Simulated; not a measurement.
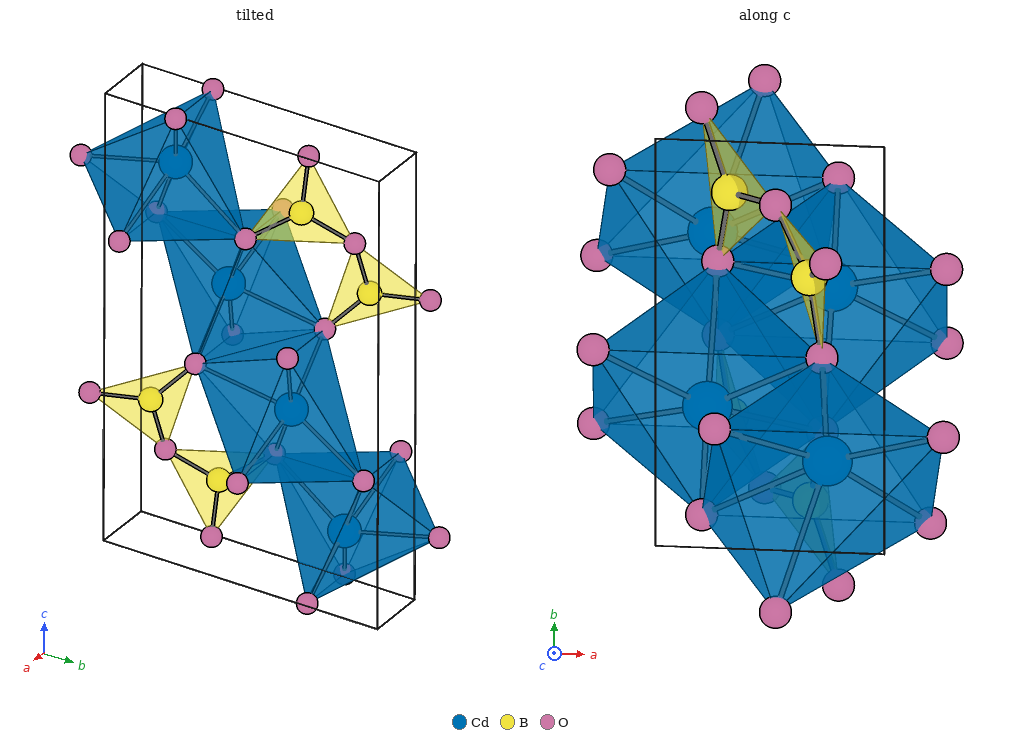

A polyhedral picture of a crystal structure, seen slightly off an axis and along the c axis. The frame is the conventional unit cell; atoms at its boundary are shown with their periodic copies. Some neighbours outside the box are added.

Cd2B2O5, space group P-1 (No. 2), a = 3.450 Å, b = 6.373 Å, c = 9.966 Å, α = 105.73°, β = 90.79°, γ = 91.80°. The structure comes from a structure listed in the Materials Project. Earlier steps of the study may have refined or changed the cell and positions. It was run through an electronic-structure code as a DFT input.

This one geometry was computed with an electronic-structure code (DFT, plane waves, PAW) at five levels of theory: r2SCAN, PBE0, HSE06, PBE with spin-orbit coupling and PBE. It was relaxed beforehand with r2SCAN.

Question: Which level gives the highest pressure at this volume, and what does that say about its equilibrium volume?

Answer: Highest: PBE with spin-orbit coupling (4.7 GPa) and PBE (4.8 GPa), which points to the largest equilibrium volume. Lowest, with the smallest volume: r2SCAN (0.0 GPa), PBE0 (-0.1 GPa) and HSE06 (0.0 GPa). Levels within 0.5 GPa of each other can't be told apart.

Question: How does the band gap change with the level of theory?

Answer: PBE with spin-orbit coupling: a gap of 2.66 eV, indirect; PBE: a gap of 2.67 eV, indirect; r2SCAN: a gap of 3.17 eV, indirect; HSE06: a gap of 4.36 eV, indirect; PBE0: a gap of 5.10 eV, indirect.

Question: Collect the results in a table.

Answer:
| level | cutoff (eV) | k-mesh of the run's cell | gap (eV) | pressure (GPa) |
| --- | --- | --- | --- | --- |
| r2SCAN | 500 | 8×4×4 | 3.17 | 0.0 |
| PBE0 | 420 | 4×2×2 | 5.10 | -0.1 |
| HSE06 | 420 | 4×2×2 | 4.36 | 0.0 |
| PBE with spin-orbit coupling | 420 | 8×4×4 | 2.66 | 4.7 |
| PBE | 420 | 8×4×4 | 2.67 | 4.8 |

Gaps are taken on the k-mesh, the band path or extra points of each run.

Time and hardware: 5 timed runs behind this (inputs of 18 atoms) took 4.9 to 87 s of wall time each (median 15 s), on one NVIDIA H100 GPU, with 4 threads of AMD EPYC 7R13 (Zen 3). Among them: PBE band structure, 4.9 s; r2SCAN single point, 6.2 s; HSE06 single point, 35 s; PBE0 single point, 87 s. The times give a sense of scale, and aren't a controlled comparison. The hosts were shared, so the times are rough. The program was a development build.
